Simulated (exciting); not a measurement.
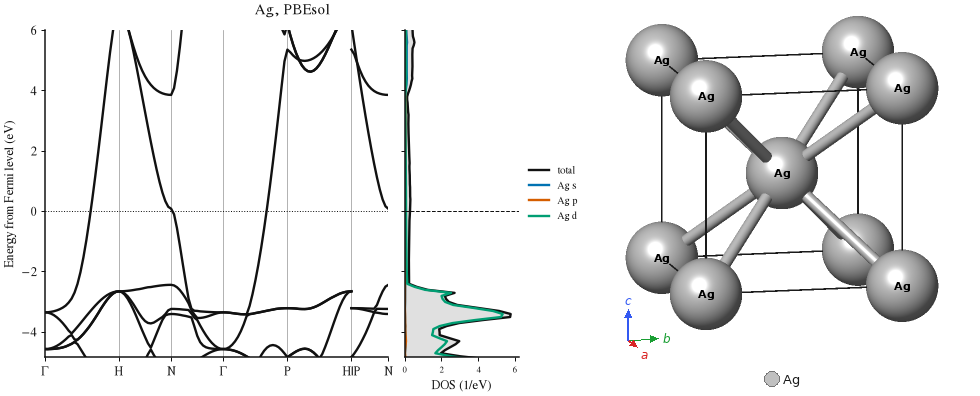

Band structure and density of states of bcc Ag, space group Im-3m, 1 atom in the primitive cell (cubic a = 3.311 Å), beside the structure. Computed with exciting sodium: PBEsol with TS dispersion, all-electron LAPW+lo, shipped species files, valence relativity iora*, no spin polarisation, no spin-orbit coupling, 11×11×11 k mesh, Gaussian smearing of 0.027 eV. Energies are counted from the Fermi level. The partial curves are projected inside the muffin-tin spheres; the rest of the total lies in parts that aren't drawn and between the spheres.

A metal: 1 band crosses the Fermi level along this path. At P the nearest levels lie 3.22 eV below and 5.36 eV above the Fermi level. The density of states at the Fermi level is about 0.29 per eV and cell (mean within 0.25 eV). By projected weight, the states within 0.3 eV of the Fermi level are Ag d (49 %), Ag p (30 %) and Ag s (21 %).

This isn't the form of Ag at room conditions, which is fcc.

Timing: the exciting run behind this took 55 s on one thread of AMD EPYC 7R43 (Zen 3). The host was shared, so the time is rough.
